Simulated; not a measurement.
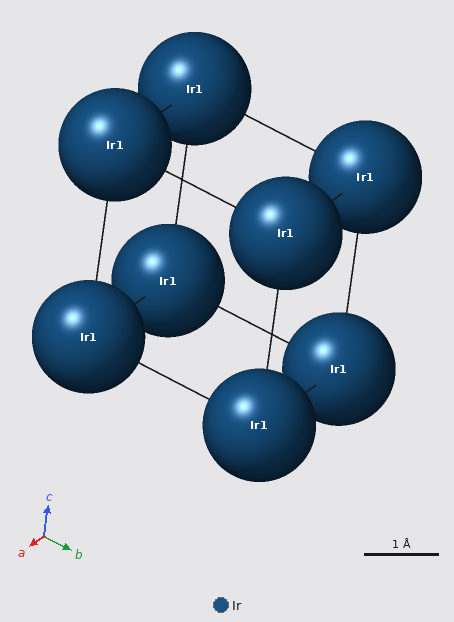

**Figure 1.** The structure as given in the input (spheres-only view of the reduced cell, seen slightly off an axis; atoms are numbered from 1 in the order of the input). An atom can appear more than once, as a periodic image.

## Single-point calculation, with input and output: Ir

Ir (1 atom in the cell), computed with DFT PBE, scalar-relativistic, plane waves, PAW, no spin polarisation.

The structure derives from an entry of the Crystallography Open Database. It belongs to a series of runs on one base structure; here: ratio of the length along z to the lengths across it x 0.707, volume and fractional coordinates fixed. Figures and captions count atoms from 1; the log counts them from 0 in places.

## The input
```yaml
crystal:
  lattice:
    - [0.0, 2.154898871, 1.5235135018]
    - [2.154898871, 0.0, 1.5235135018]
    - [2.154898871, 2.154898871, 0.0]
  atoms:
    - { symbol: Ir, position: [0.0, 0.0, 0.0] }
basis:
  ecutwfc: 420
kpoints:
  mp_grid: { grid: [24, 24, 24] }
hamiltonian:
  xc: pbe
scf:
  occupations: { method: gaussian, width: 0.15 }
output:
  forces: true
  stress: true
  eigenvalues: true
  write_density: true
  write_potential: true
  elf: true
  volumetric_format: npy
```

Machine: 1 thread of Arm Neoverse V1, 24 GiB of memory available, shared host.

Launch command:
```bash
dft run input.yaml --threads 1 --pin off --max-ram 2560MiB --backend cpu --events-out ev --progress --plain --runs-dir out
```

## The program's output
```
Engine: dft, aarch64-unknown-linux-gnu
Pseudopotentials: kind: paw
Pseudopotential: Ir, paw, valence charge 17, recommended cutoff 420 eV (normal), Ir.paw
Functional definition: PBE
  parameter kappa = 0.804
  parameter beta = 0.06672455060314922
  exchange = pbe_x(kappa = kappa, mu = beta*pi^2/3)
  correlation = pbe_c(beta = beta)
Crystal: 1 atoms, lattice volume = 14.149 Å³
Basis set: ecut = 420 eV, 249 PW (Γ), exchange–correlation on 36×36×48 points (8 copies of the dense FFT grid, shifted against one another)
Bands: 13, of which v1, the nominal top of the filled ones, is band 9 counted from 1 (8 counted from 0)
Symmetry: 16 space group operations
Space group: I4/mmm (ITA 139), of the structure as read, at distance tolerance 2.4e-5 Å
k-points: 1063 of 13824
Non-local potential: Ir, projectors of the file, l = 0: 3, l = 1: 2, l = 2: 2, l = 3: 1
PAW form: soft (Blöchl's): semilocal exchange-correlation on the pseudo side does not see the compensation charge
PAW one-centre angular grid: Ir, 590 points (default); XC on 64 Gauss nodes
Initial density: superposition of atomic densities (neutral atoms: chi_scale 0, normalization atom), corrected by the library's trained network
Initial wavefunctions: pseudopotential atomic-orbital guess
Functional: x = pbe(κ = 0.804, μ = 0.2195149727645171), c = pbe(β = 0.06672455060314922)
SCF iter   1: F=—  HF=-11934.619735 eV  |F-HF|=—  |Δ(HF+E_count)|=         —  Δρ=5.34e-3  dr2=1.72e-3  ethr=1.77e-3  ⟨swp⟩=5.0  Hψ=66786  notcnv=0
preconditioner: auto → none  [metal: Δε(μ)=0.002 eV  Ē_g=14.026 eV  σ=0.150 eV  W_gap=0.01  n_scr=0 (ndim 8)  ℏωp=29.6 eV  f_vac=0.000  D(μ)=2.75/eV (n_scr^D=54)]
SCF iter   2: F=—  HF=-11934.619942 eV  |F-HF|=—  |Δ(HF+E_count)|=   2.07e-4  Δρ=2.39e-3  dr2=1.57e-4  ethr=1.01e-5  ⟨swp⟩=2.3  Hψ=26789  notcnv=0
SCF iter   3: F=—  HF=-11934.620148 eV  |F-HF|=—  |Δ(HF+E_count)|=   2.06e-4  Δρ=1.18e-3  dr2=3.63e-5  ethr=9.24e-7  ⟨swp⟩=2.1  Hψ=18718  notcnv=0
SCF iter   4: F=—  HF=-11934.620218 eV  |F-HF|=—  |Δ(HF+E_count)|=   7.05e-5  Δρ=2.45e-5  dr2=3.57e-8  ethr=2.14e-7  ⟨swp⟩=2.0  Hψ=17689  notcnv=0
iter 5 did not close the SCF: its close was put off for the readings that it lacked (scf_convergence_deferred on its scf_iter line)
SCF iter   5: F=-11934.620218 eV  HF=-11934.620218 eV  |F-HF|=5.88e-10  |Δ(HF+E_count)|=   3.21e-8  Δρ=7.49e-6  dr2=1.79e-9  ethr=2.10e-10  ⟨swp⟩=2.1  Hψ=22698  notcnv=0
SCF iter   6: F=-11934.620218 eV  HF=-11934.620218 eV  |F-HF|=3.46e-10  |Δ(HF+E_count)|=  2.00e-11  Δρ=2.81e-6  dr2=5.08e-10  ethr=1.05e-11  ⟨swp⟩=4.7  Hψ=67151  notcnv=0
SCF 1 converged in 6 iterations: F = -11934.620218 eV  dr2 = 5.08e-10
  greatest PAW one-centre occupation: 1.000 electrons in one spin orbital (limit 2), on the Ir atom at site 0 (counted from 0), in its partial waves of l = 0
SCF converged after 6 iterations
Free energy (F): -11934.620218 eV
Harris-Foulkes:  -11934.620218 eV  (|F-HF|=3.46e-10)
Internal energy: -11934.589315 eV  (E = F + TS)
E sigma→0 (E₀):  -11934.604766 eV
Entropy (-TS):   -0.030903 eV (-30.903 meV/atom)
Fermi energy:    25.573373 eV
--- Per-component energies (eV) ---
  E_band       = -79.634457
  E_kinetic    = 625.492162
  E_local      = -1067.350313  (includes V_loc(G=0)·N_el)
  E_nonlocal   = 73.522424
  E_hartree    = 410.921683
  E_xc         = -268.351974
  E_vxc        = -300.604850  (∫ρ·V_xc dr)
  E_paw        = -9223.919825  (= ΣΔE_a)
  E_vpaw       = -232.537534  (= ΣTr[D̂ρ^β])
  E_aug_tail   = 0.000062  (compensation charges beyond the density's cutoff)
  E_ewald      = -2484.903534
  E_smearing   = -0.030903  (= −TS)
  E_closure    = 0.000000  (closes the sum)
  Σ components = -11934.620218   (vs F -11934.620218, Δ=0.00e0)
--- Forces (eV/Å), atoms counted from 1 ---
  atom   1  Ir     0.00000000     0.00000000     0.00000000
  max |Σ_I F_I| component: 9.86e-32 eV/Å
--- Stress (GPa, compression-positive) ---
       22.244350       0.000000       0.000000
        0.000000      22.244350      -0.000000
        0.000000       0.000000      22.127264
  P = ⅓ Tr σ = 22.2053 GPa (222.053 kbar)
--- Band table (eV; the first three rows and the last of 1063) ---
  k-point 0: bands = ["-66.8405", "-23.3436", "-23.3430", "-23.3430", "14.7168", "21.8416", "21.8431", "21.8431", "25.0062", "25.0089", "41.7672", "41.7672", "41.7706"]
  k-point 1: bands = ["-66.8393", "-23.3579", "-23.3480", "-23.3434", "14.7997", "21.8030", "21.8408", "21.9153", "24.9511", "25.0090", "41.8237", "41.8968", "41.9028"]
  k-point 2: bands = ["-66.8357", "-23.4000", "-23.3620", "-23.3433", "15.0436", "21.6897", "21.8293", "22.1327", "24.8023", "25.0166", "41.9660", "42.2591", "42.2805"]
  k-point 1062: bands = ["-66.7107", "-23.9317", "-23.9314", "-23.9314", "18.2413", "18.2416", "27.2136", "27.2136", "27.2144", "33.5144", "33.5144", "33.5191", "40.7862"]
```

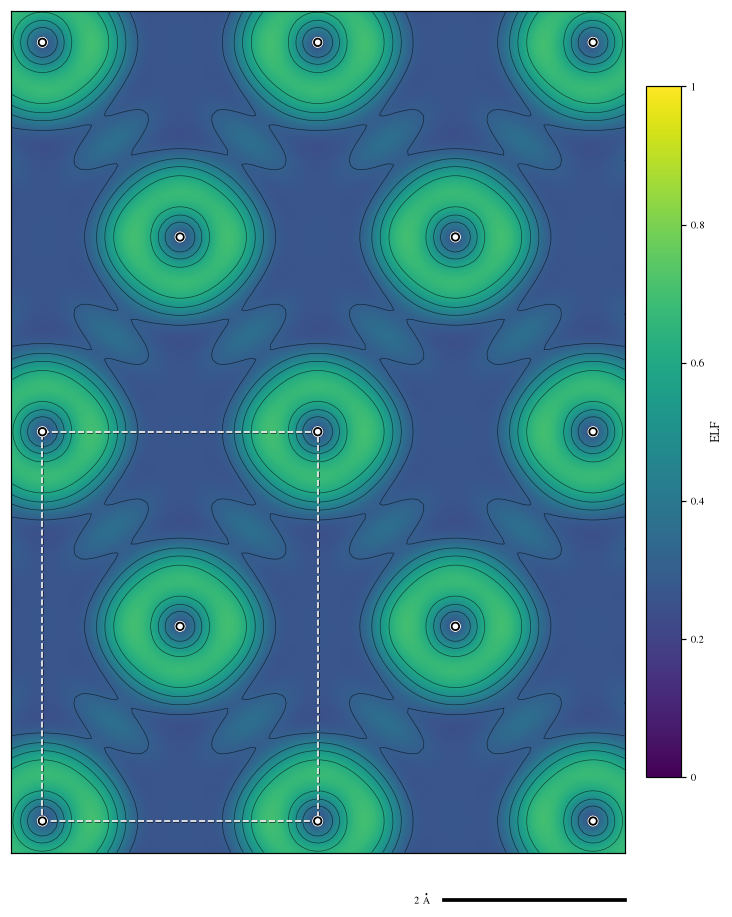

**Figure 2.** Electron localisation function on the (011) plane of the conventional cell. Circles mark the nuclei in the plane (Ir). Ir–Ir (2.64 Å): the ELF is about 0.35 at the midpoint, as expected for metallic bonding. The strong features right at Ir lie inside the PAW spheres (semicore, d or f shells) and say nothing about bonding. The plotted fields are those of the smooth pseudo-waves, so they aren't physical inside the PAW spheres.

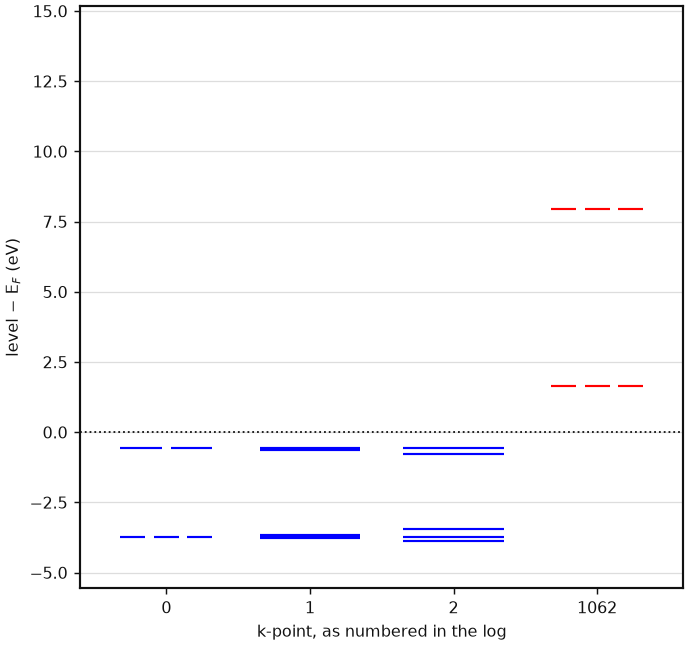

**Figure 3.** Kohn–Sham levels near the Fermi level (dotted) at the few k-points that the log prints; levels within 0.02 eV of each other stand side by side. The system is metallic on the full mesh.

## Summary

| quantity | value |
| --- | --- |
| outcome | converged |
| space group (tolerance 0.01 Å) | Im-3m (229) |
| electrons treated | 17 |
| free energy | −11934.6202 eV |
| Fermi energy | 25.573 eV |
| gap on the k-point mesh | none (metallic) |
| pressure | 22.21 GPa |
| largest force (length of the vector) | under 0.001 eV/Å |
| wall time | 15 s |
| peak memory | 0.44 GiB |

## Remarks

Spin–orbit coupling is left out, which matters for Ir. The cell is under a pressure of 22 GPa at this level, so it is not at its volume of zero pressure.
